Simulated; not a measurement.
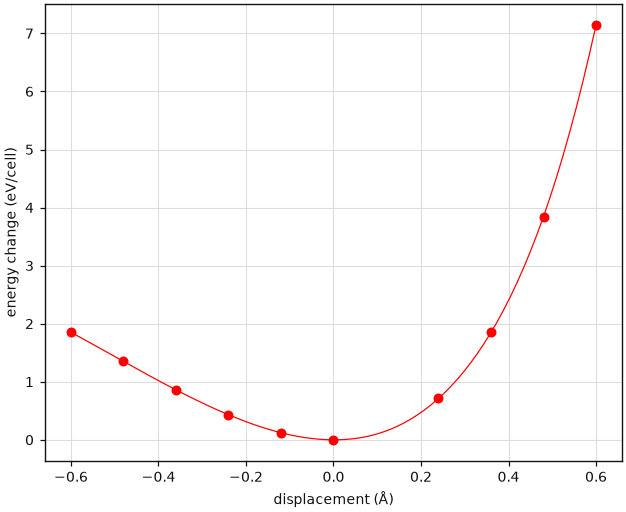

Plotted: energy change against displacement for BP, space group F-43m (No. 216).

Structure:
```yaml
crystal:
  lattice:
    - [4.54830, 0.00000, 0.00000]
    - [0.00000, -4.54830, 0.00000]
    - [0.00000, 0.00000, -4.54830]
  atoms:
    - { symbol: B, position: [0.00000, 0.00000, 0.00000] }
    - { symbol: B, position: [0.50000, 0.50000, 0.00000] }
    - { symbol: B, position: [0.50000, 0.00000, 0.50000] }
    - { symbol: B, position: [0.00000, 0.50000, 0.50000] }
    - { symbol: P, position: [0.75000, 0.75000, 0.75000] }
    - { symbol: P, position: [0.25000, 0.25000, 0.75000] }
    - { symbol: P, position: [0.25000, 0.75000, 0.25000] }
    - { symbol: P, position: [0.75000, 0.25000, 0.25000] }
```

Method: one atom of a crystal moved along a line, all else fixed, by plane-wave density functional theory with PAW datasets, free energies less that of the undisturbed cell, pressure positive in compression; scalar-relativistic. Level: PBE, no spin polarisation.

- wave cutoff: 420 eV
- k mesh: 6×6×6
- occupations: Gaussian
- smearing width: 0.05 eV
- k shift: (0, 0, 0) (mesh steps)
- start: relaxed
- moved atom: 1
- direction: (−0.5774, 0.5774, 0.5774) (Cartesian unit vector)

From this curve and the settings, what does the calculation give for the force along the direction (sum over moved atoms), pressure and gap on the k mesh at the same points?

The force along the direction (sum over moved atoms) goes from 4.1 eV/Å at displacement −0.60 Å to −34.6 eV/Å at 0.60 Å, not monotonically, with a high of 4.2 eV/Å at −0.48 Å, and changes sign near 0.00 Å. The pressure goes from 3.8 GPa at displacement −0.60 Å to 19.2 GPa at 0.60 Å, not monotonically, with a low of 0.0 GPa at 0.00 Å. The gap on the k mesh stays open and runs from 0.282 eV at displacement −0.60 Å to 0.337 eV at 0.60 Å, with its largest value, 1.249 eV, at 0.00 Å.

```json
{"displacement (Å)": "-0.60", "force along the direction (sum over moved atoms) (eV/Å)": "4.1", "pressure (GPa)": "3.8", "gap on the k mesh (eV)": "0.282"}
{"displacement (Å)": "-0.48", "force along the direction (sum over moved atoms) (eV/Å)": "4.2", "pressure (GPa)": "3.0", "gap on the k mesh (eV)": "0.380"}
{"displacement (Å)": "-0.36", "force along the direction (sum over moved atoms) (eV/Å)": "3.9", "pressure (GPa)": "2.1", "gap on the k mesh (eV)": "0.446"}
{"displacement (Å)": "-0.24", "force along the direction (sum over moved atoms) (eV/Å)": "3.2", "pressure (GPa)": "1.1", "gap on the k mesh (eV)": "0.548"}
{"displacement (Å)": "-0.12", "force along the direction (sum over moved atoms) (eV/Å)": "1.9", "pressure (GPa)": "0.3", "gap on the k mesh (eV)": "0.957"}
{"displacement (Å)": "0.00", "force along the direction (sum over moved atoms) (eV/Å)": "0.0", "pressure (GPa)": "0.0", "gap on the k mesh (eV)": "1.249"}
{"displacement (Å)": "0.24", "force along the direction (sum over moved atoms) (eV/Å)": "-6.8", "pressure (GPa)": "2.0", "gap on the k mesh (eV)": "0.925"}
{"displacement (Å)": "0.36", "force along the direction (sum over moved atoms) (eV/Å)": "-12.6", "pressure (GPa)": "5.2", "gap on the k mesh (eV)": "0.747"}
{"displacement (Å)": "0.48", "force along the direction (sum over moved atoms) (eV/Å)": "-21.3", "pressure (GPa)": "10.6", "gap on the k mesh (eV)": "0.559"}
{"displacement (Å)": "0.60", "force along the direction (sum over moved atoms) (eV/Å)": "-34.6", "pressure (GPa)": "19.2", "gap on the k mesh (eV)": "0.337"}
```

Cost: 10 of the runs behind this (PBE single point; inputs of 8 atoms) took 5.2 to 8.9 s of wall time each (median 6.4 s), on one thread of Arm Neoverse V2. Launch command: `dft run input.yaml --threads 1 --pin off --max-ram 2560MiB --backend cpu --events-out ev --progress --plain --runs-dir out`. The hosts were shared with other jobs. The program was a development build.
